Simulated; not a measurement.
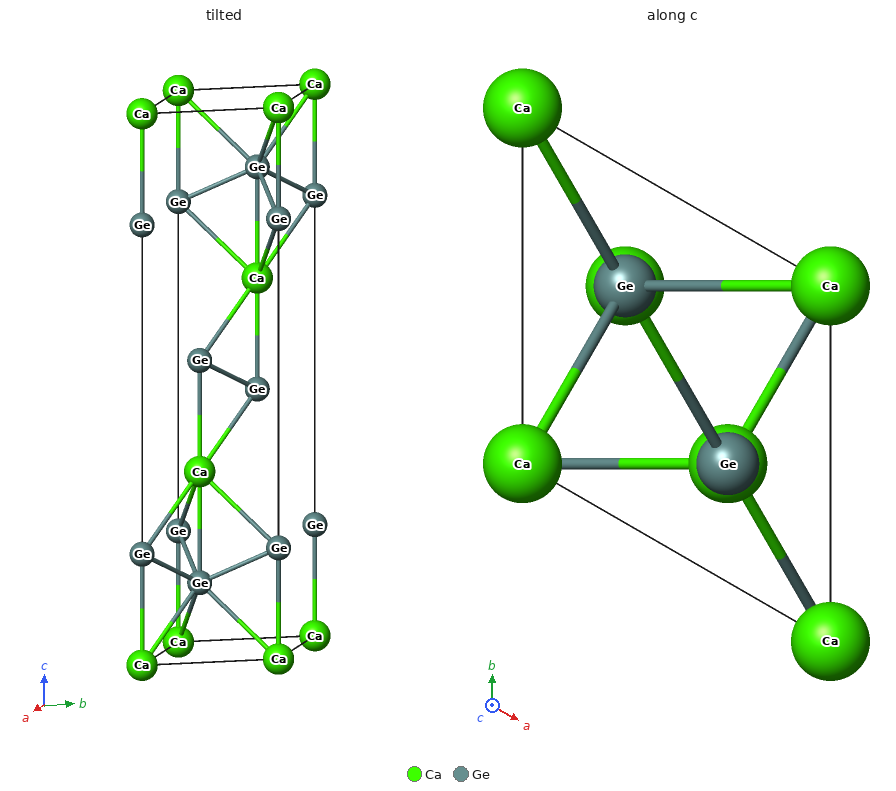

Ball-and-stick representation of a periodic structure, projected slightly off an axis and along the c axis. The lines enclose the conventional unit cell; boundary atoms appear with their images.

### What ratio of elements does the structure have?

CaGe2. The cell holds 3 Ca, 6 Ge, counting shared atoms by their share.

### Identify the Bravais lattice.

Rhombohedral (trigonal R) lattice; the crystal system is trigonal.

### Space group?

R-3m (No. 166), with Ca on 3a and Ge on 6c.

### What does the coordination shell of Ge look like?

Each Ge has four Ca and three Ge.

### What extended units do the bonds make?

With all bonds counted the structure is a three-dimensional framework. Leaving out the bonds to Ca, what remains is Ge layers parallel to (001).

It goes back to a structure listed in the Materials Project. Earlier steps of the study may have refined or changed the cell and positions. A calculation with the program used it as input.

Cost: the PBE single point behind this (3 atoms in its input) took 6.4 s of wall time on one thread (processor not recorded). Command: `dft run input.yaml --threads 1 --pin off --max-ram 1331MiB --backend cpu --events-out ev --progress --plain --runs-dir out`. The program was a development build.
